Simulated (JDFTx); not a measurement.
# CsAu: 7 runs along one coordinate

System: CsAu (Pm-3m, 2 atoms in the cell).
Method: Kohn-Sham DFT of a periodic cell, r2SCAN, SG15-PBE-1.2, no spin polarisation (JDFTx 1.7.0 (patched build)).

The 7 runs differ only in the geometry, by an even scaling of the cell at fixed fractional positions. The structure derives from an entry of the Crystallography Open Database.

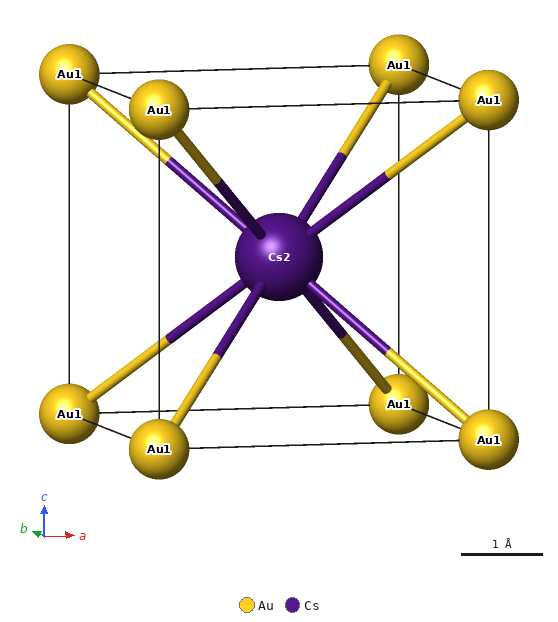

Figure 1. The structure of run 4 (ball-and-stick view of the cell of the calculation, seen at an oblique angle; atoms are numbered from 1 in the order of the input).

### Input of run 4
```
lattice Cubic 8.0464538387
coords-type Lattice
ion Au     0.0000000000     0.0000000000     0.0000000000 1
ion Cs     0.5000000000     0.5000000000     0.5000000000 1

ion-species pseudo/Au.upf
ion-species pseudo/Cs.upf
elec-cutoff 40 320
elec-ex-corr mgga-x-r2scan mgga-c-r2scan
kpoint-folding 3 3 3
elec-smearing Fermi 0.0018374661
elec-n-bands 21
electronic-SCF nIterations 100 energyDiffThreshold 1e-09
electronic-minimize nIterations 30 energyDiffThreshold 1e-7
forces-output-coords Cartesian

dump-name run.$VAR
dump End Ecomponents EigStats BandEigs Kpoints Forces Stress
```

Command:
```bash
jdftx -c 1 -i CsAu.in -o CsAu.out
```

Run 3 has the same physical settings and fractional positions; its lattice vectors (Å) are:
```
   4.229422    0.000000    0.000000
   0.000000    4.229422    0.000000
   0.000000    0.000000    4.229422
```

### Results, with one run withheld

```tsv
run	volume per atom (Å³)	free energy per atom, from the lowest run given (meV)	pressure (GPa)	gap on the mesh (eV)
1	36.284	4.96	0.88	3.65
2	37.056	1.65	0.50	3.62
3	37.828	?	?	?
4	38.600	0.00	−0.14	3.56
5	39.372	1.29	−0.41	3.53
6	40.144	3.79	−0.64	3.50
7	40.916	7.34	−0.84	3.48
```

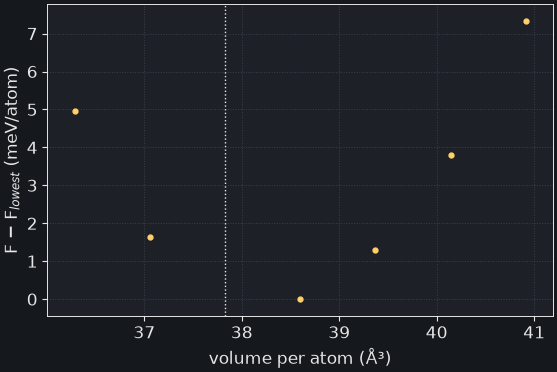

Figure 2. Free energy per atom of the runs given; the dotted line marks run 3.

Estimate the energy of run 3 from the others.

A cubic polynomial in V^(−2/3) (the Birch–Murnaghan form), fitted to the 6 runs given, misses them by under 0.01 meV per atom. With x = V^(−2/3) − 0.08745 Å⁻², it reads F = 0.062793 − 655.72 x + 5.0304e+05 x² + 2.8303e+06 x³ (meV per atom). At run 3 it gives 0.06 meV per atom, and the run itself gives 0.06. The slope of the fit gives a pressure −dF/dV of 0.16 GPa there, and the run prints 0.16 GPa. The fit has its minimum at 38.243 Å³ per atom, where V d²F/dV² gives 14.7 GPa: the bulk modulus at this level, since symmetry fixes the shape and the positions. The gap on the mesh goes, without turning, from 3.65 eV in run 1 to 3.48 eV in run 7; run 3 has 3.58 eV. These are gaps of this functional on this mesh, which can miss the band edges; they aren't the measured gap.

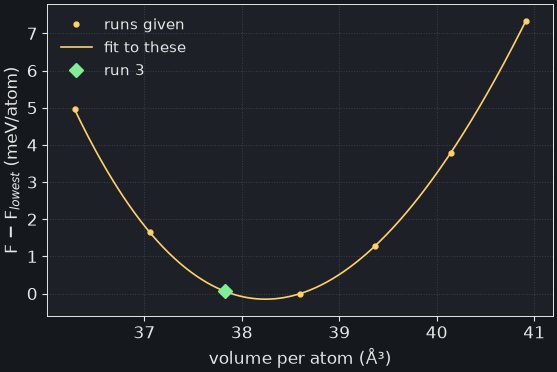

Figure 3. The fit and the withheld run.

### Some lines of the output (run 3)
```
[...]
unit cell volume = 510.552
     Etot =     -157.5999932477057257
        F =     -157.5999932477057257
	HOMO-LUMO gap: +0.131746
	Optical gap  : +0.146122 at state 3 ( [ +0.333333 +0.333333 +0.333333 ] spin 0 )
```

Notes: Points of doubt noted for this run: coarse mesh; metagga forces on grid. Spin–orbit coupling is left out, which matters for Au.

Cost: 5 of the runs behind this (r2SCAN equation of state; inputs of 2 atoms) took 3.5 to 6.1 min of wall time each (median 4.2 min), on one thread of AMD EPYC 7R43 (Zen 3). The hosts were shared with other jobs, which can slow a run.
